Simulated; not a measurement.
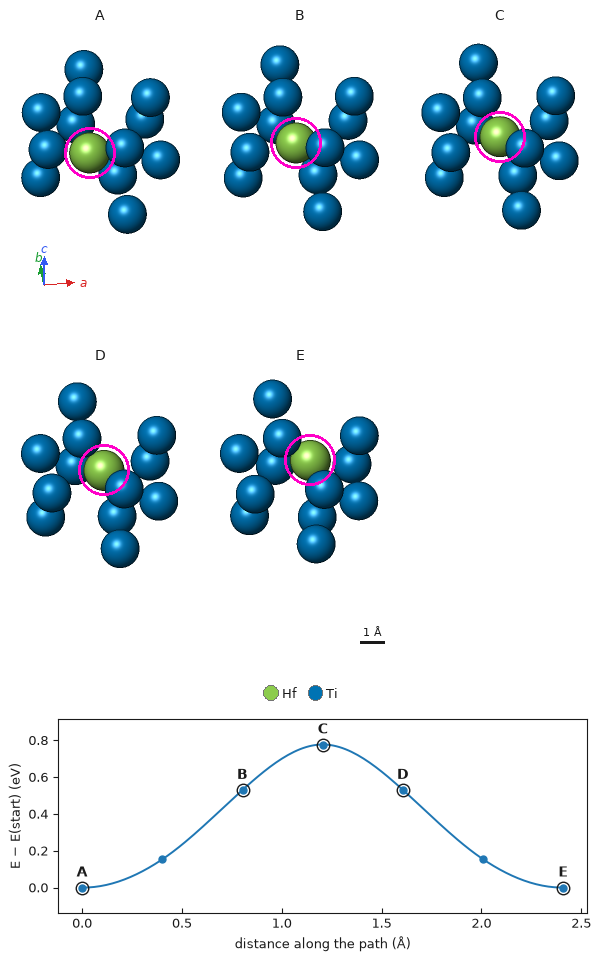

A nudged-elastic-band calculation for a defect cell of composition HfTi₁₄ (15 atoms in the cell). Images are numbered from 0 (start) to 6 (end). Frames A to E are images 0, 2, 3, 4, 6. The picture is a spheres-only view of the atoms within 3.9 Å of the middle of the path, seen from a free direction. The moving atom is ringed, with any periodic copies.

All numbers below come from DFT PBE, scalar-relativistic, plane waves, PAW.

Input file:
```yaml
crystal:
  lattice:
    - [6.511011052, 0.0, 0.0]
    - [0.0, 6.511011052, 0.0]
    - [0.0, 0.0, 6.511011052]
  atoms:
    - { symbol: Hf, position: [0.0495963883, 0.0495963883, 0.0495963883] }
    - { symbol: Ti, position: [0.5137816015, 7.33466e-05, 7.33466e-05] }
    - { symbol: Ti, position: [7.33466e-05, 0.5137816015, 7.33466e-05] }
    - { symbol: Ti, position: [7.33466e-05, 7.33466e-05, 0.5137816015] }
    - { symbol: Ti, position: [0.4506171586, 0.4506171586, 0.0485877948] }
    - { symbol: Ti, position: [0.4506171586, 0.0485877948, 0.4506171586] }
    - { symbol: Ti, position: [0.7488199268, 0.2540194866, 0.2540194866] }
    - { symbol: Ti, position: [0.0485877948, 0.4506171586, 0.4506171586] }
    - { symbol: Ti, position: [0.2540194866, 0.7488199268, 0.2540194866] }
    - { symbol: Ti, position: [0.2540194866, 0.2540194866, 0.7488199268] }
    - { symbol: Ti, position: [0.4850954309, 0.4850954309, 0.4850954309] }
    - { symbol: Ti, position: [0.7469824292, 0.7469824292, 0.270875548] }
    - { symbol: Ti, position: [0.7469824292, 0.270875548, 0.7469824292] }
    - { symbol: Ti, position: [0.270875548, 0.7469824292, 0.7469824292] }
    - { symbol: Ti, position: [0.7298584678, 0.7298584678, 0.7298584678] }
basis:
  ecutwfc: 420
  xc_grid: 2
kpoints:
  mp_grid: { grid: [4, 4, 4], shift: [0.5, 0.5, 0.5] }
hamiltonian:
  xc: pbe
scf:
  occupations: { method: gaussian, width: 0.1 }
output:
  forces: true
neb:
  images: 5
  f_tol: 0.05
  max_iterations: 70
  order_check: false
  final_atoms:
    - { symbol: Hf, position: [0.2004022861, 0.2004022861, 0.2004022861] }
    - { symbol: Ti, position: [0.5011807882, -0.0040203204, -0.0040203204] }
    - { symbol: Ti, position: [-0.0040203204, 0.5011807882, -0.0040203204] }
    - { symbol: Ti, position: [-0.0040203204, -0.0040203204, 0.5011807882] }
    - { symbol: Ti, position: [0.5030163101, 0.5030163101, -0.0208745637] }
    - { symbol: Ti, position: [0.5030163101, -0.0208745637, 0.5030163101] }
    - { symbol: Ti, position: [0.736219996, 0.2499266453, 0.2499266453] }
    - { symbol: Ti, position: [-0.0208745637, 0.5030163101, 0.5030163101] }
    - { symbol: Ti, position: [0.2499266453, 0.736219996, 0.2499266453] }
    - { symbol: Ti, position: [0.2499266453, 0.2499266453, 0.736219996] }
    - { symbol: Ti, position: [0.5201425704, 0.5201425704, 0.5201425704] }
    - { symbol: Ti, position: [0.7993823206, 0.7993823206, 0.2014136386] }
    - { symbol: Ti, position: [0.7993823206, 0.2014136386, 0.7993823206] }
    - { symbol: Ti, position: [0.2014136386, 0.7993823206, 0.7993823206] }
    - { symbol: Ti, position: [0.7649053732, 0.7649053732, 0.7649053732] }
```

Command:
```bash
dft run input.yaml --threads 4 --pin off --max-ram 10240MiB --backend cpu --events-out ev --progress --plain --runs-dir out
```

Q: What happens along the path, and what is the barrier?

A: The Hf atom travels furthest, 1.70 Å from end to end, along [1 1 1], on a straight line. At the highest image its nearest neighbour (Ti) is 2.74 Å away, against 2.72 Å at the start, and the surrounding atoms stand up to 0.05 Å off the mean of their end positions. The two ends have the same energy, and the highest point, image 3, lies 0.78 eV above the start. The band converged in 3 iterations. The largest component of the band force went from 0.18 to 0.043 eV/Å. The climbing image converged on the top of the path. Its curvatures weren't checked.

Limits of the set-up: the periodic images lie only 6.5 Å apart, so the values are limited by the cell's size.

The PBE path search behind this (15 atoms in its input) took 8.5 min (wall time) on 4 threads of Intel Xeon Platinum 8488C (Sapphire Rapids), with a peak memory of 4.3 GiB. The host was shared with other jobs. The program was a development build.
